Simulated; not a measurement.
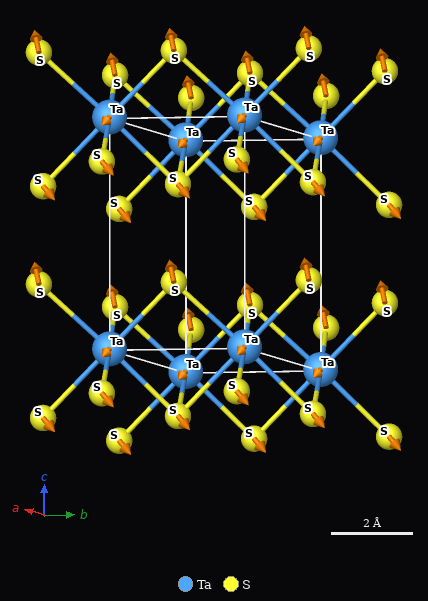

A relaxation of crystalline TaS₂ (set up in P1). The starting structure is drawn; orange arrows show the displacements, magnified 10 times.

A ball-and-stick model of the cell of the calculation, seen from a free direction.

The run lets the atoms move in a fixed cell, from this start: atoms moved at random by about 0.05 A.

Level of theory: Kohn-Sham DFT of a periodic cell, PBE with D3(BJ)-ATM, spin-orbit coupling, NC.

Input file:
```yaml
crystal:
  lattice:
    - [3.35, 0.0, 0.0]
    - [-1.675, 2.9011851027, 0.0]
    - [0.0, 0.0, 5.86]
  atoms:
    - { symbol: Ta, position: [-0.001842, -0.003262, 0.006468], spin: 0.501, spin_axis: [0.354, 0.354, 0.0] }
    - { symbol: S, position: [0.666968, 0.316913, 0.746614] }
    - { symbol: S, position: [0.346343, 0.669664, 0.253836] }
hamiltonian:
  xc: pbe
  pseudopotentials: { kind: nc_fr }
  dispersion: d3bjatm
magnetization:
  noncollinear: true
  spin_orbit: true
kpoints:
  mp_grid: { grid: [9, 9, 5] }
scf:
  occupations: { method: fermi_dirac, width: 0.1 }
  eigensolver: { kind: davidson }
output:
  forces: true
  stress: true
relax:
  f_tol: 0.01
  max_steps: 40
basis:
  precision: f64
  ecutrho_ratio: 12
```

Run as
```bash
dft run input.yaml --threads 2 --pin off --max-ram 5120MiB --backend cpu --events-out ev --progress --plain --runs-dir out
```

> Atoms of which element are displaced furthest, and by how much?

Sulfur: up to 0.070 Å, against 0.034 Å for tantalum.

> What happened in the run?

The largest move is that of an S atom, 0.070 Å along [−1 −1 1]. By element the largest moves are S 0.070 Å, Ta 0.034 Å. The cell stays as it was. Near-neighbour distances that change, for instance: S–Ta 2.383 → 2.471 Å, S–Ta 2.432 → 2.471 Å, S–Ta 2.492 → 2.471 Å. Among the angles between lasting bonds that change: S–Ta–S 91.6° → 94.6°, Ta–S–Ta 88.2° → 85.4°, S–Ta–S 88.1° → 85.4°. The space group (tolerance 0.01 Å) goes from P1 (No. 1) to P-3m1 (No. 164). After 3 geometry steps the energy has fallen by 24.4 meV per atom. Largest force component: 1.3 eV/Å at the start, 0.00026 eV/Å at the end. The program noted that the starting moments weren't kept. Cost: 15 min on 2 threads of Intel(R) Xeon(R) Platinum 8259CL CPU @ 2.50GHz (Skylake/Cascade Lake), on a shared host, peak memory 2.3 GiB.
